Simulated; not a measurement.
```xyz
8
Lattice="6.1487 3.5294 -0.0486 -2.0733 3.5705 -0.0075 -0.0272 -0.0272 5.4460" Properties=species:S:1:pos:R:3 pbc="T T T"
Te   -0.0187    2.3667    1.3496
Te    4.0923    2.3461    1.3291
Te    2.0291    1.1560    4.0683
Te    4.0668    4.7060    4.0402
Pt    0.0000    0.0000    0.0000
Pt    2.0377    3.5500   -0.0281
Pt   -0.0136   -0.0136    2.7230
Pt    2.0241    3.5363    2.6949
```

Space group P-1; changed on purpose from its base cell (equal xy, yz and zx shear strains of -1 %, PAW files); computed pressure about 9 GPa in this cell.

The calculation used an electronic-structure code, DFT, LDA, PAW with the program's default frozen-core files, scalar-relativistic.

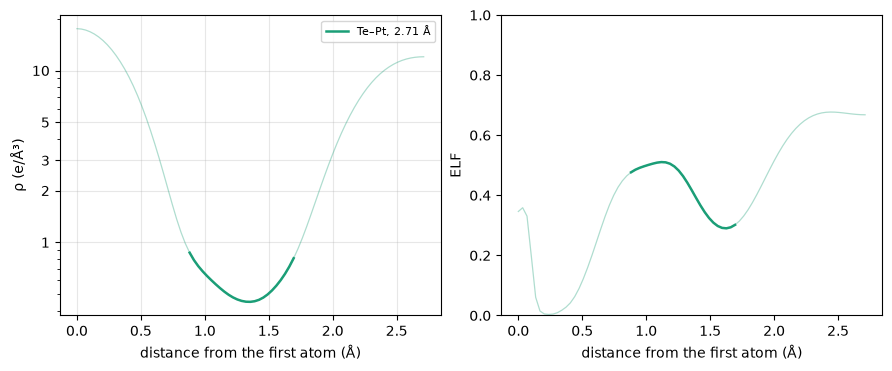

TePt. Valence electron density and ELF along straight lines between neighbouring atoms. Thin, pale parts lie inside the atomic spheres.

The density is the valence pseudo-density of a PAW calculation; it isn't the true density close to the nuclei.

What can be read from the curves?

Te–Pt (2.71 Å): ρ at the midpoint is about 0.45 e/Å³; the ELF is about 0.40 at the midpoint and 0.30 at its lowest between the atoms; no shared electron pair shows on this line.

Cost: the run behind this (4 atoms in its input) took 54 s of wall time on one thread of Arm Neoverse V2, with a peak memory of 0.76 GiB. The command was `dft run input.yaml --threads 1 --pin off --max-ram 4096MiB --backend cpu --events-out ev --progress --plain --runs-dir out`. The host was shared with other jobs. The program was a development build.
